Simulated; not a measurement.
**Li2ZrO3: density, localisation and related maps**

Input

```
crystal:
  lattice:
    - [2.7275157374, -4.5371957541, 0.0002331763]
    - [2.7275157374, 4.5371957541, 0.0002331763]
    - [-2.1108474428, 0.0, 5.0297984367]
  atoms:
    - { symbol: Li, position: [0.2597438358, 0.7402561642, 0.25] }
    - { symbol: Li, position: [0.7402561642, 0.2597438358, 0.75] }
    - { symbol: Li, position: [0.5754039611, 0.4245960389, 0.25] }
    - { symbol: Li, position: [0.4245960389, 0.5754039611, 0.75] }
    - { symbol: Zr, position: [0.9094494315, 0.0905505685, 0.25] }
    - { symbol: Zr, position: [0.0905505685, 0.9094494315, 0.75] }
    - { symbol: O, position: [0.0, 0.5, 0.5] }
    - { symbol: O, position: [0.5, 0.0, 0.0] }
    - { symbol: O, position: [0.6954819289, 0.8463184233, 0.4839685178] }
    - { symbol: O, position: [0.1536815767, 0.3045180711, 0.0160314822] }
    - { symbol: O, position: [0.3045180711, 0.1536815767, 0.5160314822] }
    - { symbol: O, position: [0.8463184233, 0.6954819289, 0.9839685178] }
basis:
  ecutwfc: 420
kpoints:
  mp_grid: { grid: [6, 6, 6] }
  band_path:
    path:
      - [[0.0, 0.0, 0.0], [-0.5, 0.5, 0.0], [-0.5, 0.5, 0.5], [0.0, 0.0, 0.5], [0.0, 0.0, 0.0]]
      - [[-0.5, 0.0, 0.5], [0.0, 0.0, 0.0], [-0.5, 0.0, 0.0]]
    npoints: 10
hamiltonian:
  xc: pbe
scf:
  occupations: { method: gaussian, width: 0.02 }
  n_extra_bands: 30
output:
  forces: true
  stress: true
  eigenvalues: true
  populations: true
  dos: { projected: true, de: 0.02, nscf_kmesh: { grid: [9, 9, 9] } }
  bader: false
  write_density: true
  write_potential: true
  elf: true
  volumetric_format: npy
```

Command:

```sh
dft run input.yaml --threads 1 --pin off --max-ram 2560MiB --backend cpu --events-out ev --progress --plain --runs-dir out
```

Below, planes, directions and counts refer to the conventional cell (a = 5.46 Å, b = 9.07 Å, c = 5.45 Å, α = 90.00°, β = 112.76°, γ = 90.00°).

Space group C2/c; a structure taken from a database or generated by program, which may or may not match a known phase.

The calculation used DFT PBE, scalar-relativistic, plane waves, PAW.

Core electrons are frozen (PAW), and the valence fields are smoothed inside the atomic spheres.

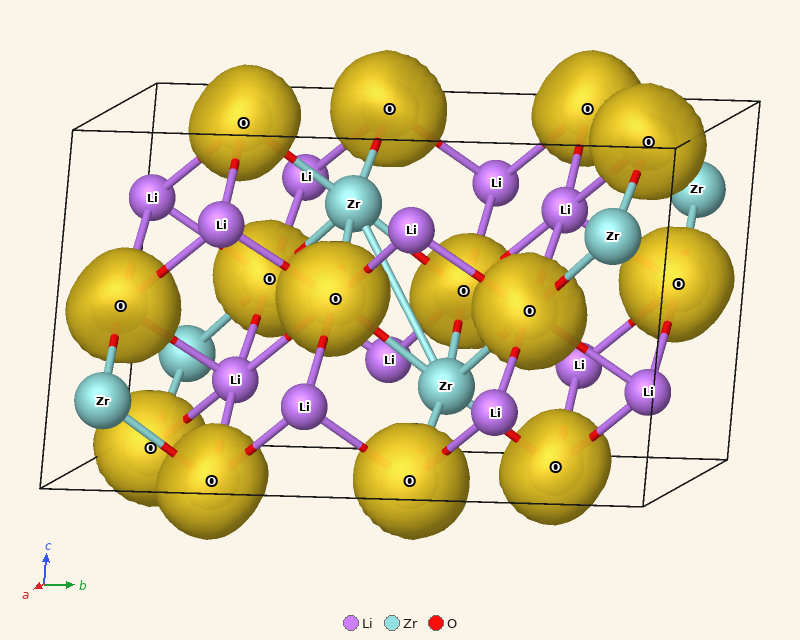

Figure 1. Isosurface of the ELF at 0.75 (yellow), seen slightly off an axis. Core shells and regions of very low density are left out. Sticks mark near contacts.

**Describe the localisation domains.**

At this value the surface marks out twelve regions wrapped around O (the valence shell of each), counted in one cell of 24 atoms. Regions shared between cells count once. Profiles from the grid: Li–O (2.06 Å): the ELF peaks at about 0.85 in the valence shell of O, 0.6 Å from its nucleus, and falls to about 0 next to Li: a closed-shell, largely ionic contact. Zr–O (2.09 Å): the ELF peaks at about 0.85 in the valence shell of O, 0.6 Å from its nucleus, and drops to about 0.20 between the two atoms; no shared electron pair shows on this line.

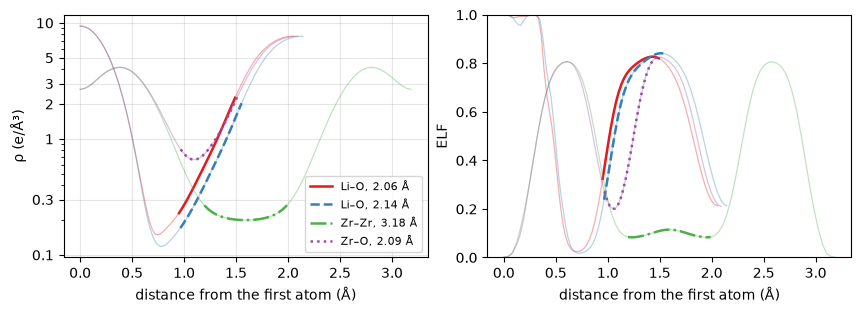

Figure 2. Valence electron density and electron localisation function along straight lines between neighbouring atoms. Thin, pale parts lie inside the atomic spheres.

**Compare the contacts.**

Li–O (2.06 Å): ρ is about 0.3 e/Å³ halfway; the ELF peaks at about 0.85 in the valence shell of O, 0.6 Å from its nucleus, and falls to about 0 next to Li (a largely ionic contact).
Li–O (2.14 Å): ρ is about 0.24 e/Å³ halfway; the ELF peaks at about 0.85 in the valence shell of O, 0.6 Å from its nucleus, and falls to about 0 next to Li; a closed-shell, largely ionic contact.
Zr–Zr (3.18 Å): ρ is about 0.2 e/Å³ halfway; the ELF is about 0.10 at the midpoint (no shared electron pair shows on this line).
Zr–O (2.09 Å): ρ is about 0.68 e/Å³ halfway; the ELF peaks at about 0.85 in the valence shell of O, 0.6 Å from its nucleus, and drops to about 0.20 between the two atoms: no localised pair shows between them.

**Metal or insulator at this level of theory?**

It is gapped, with a Kohn–Sham gap of 3.9 eV at the computed k-points (the band edges may lie off the mesh, which would make the gap smaller).

Cost: a run of the PBE single point behind this (12 atoms in its input) took 3.6 min (wall time) on one thread of Intel Xeon Platinum 8259CL (Skylake/Cascade Lake), with a peak memory of 1.1 GiB. The host was shared with other jobs. The program was a development build.
